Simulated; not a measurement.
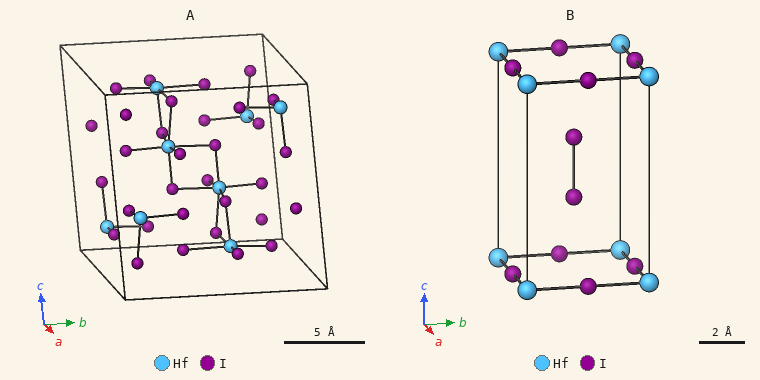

Two structures of HfI4, each relaxed to rest (conventional cells in solid outline, small ones repeated, not to one scale). Method: DFT PBE, scalar-relativistic, plane waves, PAW, without spin polarisation.

Question: Describe A and B.

Answer: A: 40 atoms a cell on a base-centred monoclinic lattice, C2/c. B: 5 atoms a cell on a primitive tetragonal lattice, P4/mmm.

Question: Which structure is more stable?

Answer: A is lower, by 1133 meV/atom at this level of theory (energies at zero smearing). Volumes: A 50.2, B 60.9 Å³/atom.

One or both may be structure types tried for this composition rather than known phases.

Cost: of two timed runs behind this (PBE cell relaxation), the shorter took 4.4 min of wall time and the longer 24 min, on 1 to 4 threads of Arm Neoverse V2 or Intel Xeon Platinum 8375C (Ice Lake). Shared hosts; development build.
